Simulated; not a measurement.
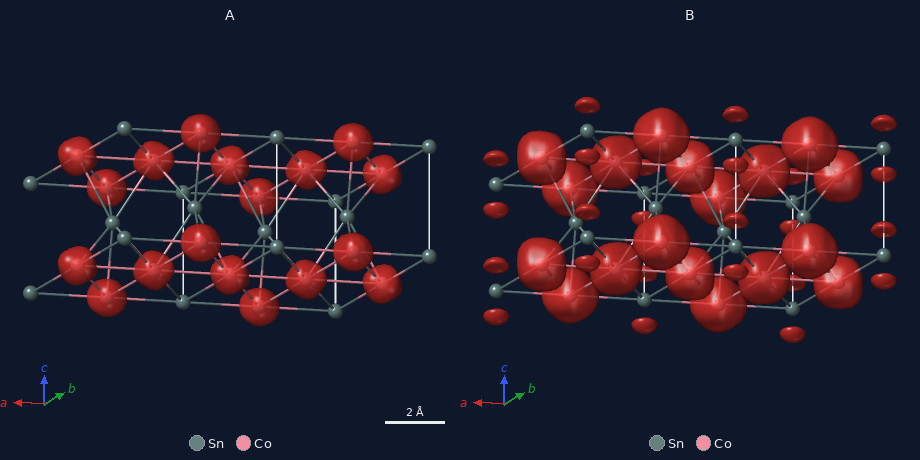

CoSn. Spin density of two self-consistent states of the same cell, at +0.08 (red) and −0.08 e/Å³ (blue).

Space group P6/mmm; a cell that goes back to a database of computed crystals (as listed there, or changed since), not necessarily the ambient phase; spin-polarised.

Computed with Kohn-Sham DFT of a periodic cell, PBEsol, built-in PAW.

**Describe the two states. Which lies lower in energy?**

State A: parallel main moments (a ferromagnetic arrangement) in this solution; Co: +0.5 μB (×3) in one cell of 6 atoms. State B: parallel main moments (a ferromagnetic arrangement) in this solution; Co: +2.3 μB (×3) in one cell of 6 atoms, with smaller moments on other sites: Sn (up to +0.29 μB). State A lies lower by 906 meV per atom.

Of two timed runs behind this (PBEsol single point; inputs of 6 atoms), the shorter needed 17 s of wall time and the longer 18 s, on 2 threads of Arm Neoverse V2. The hosts were shared, and the program was a development build.
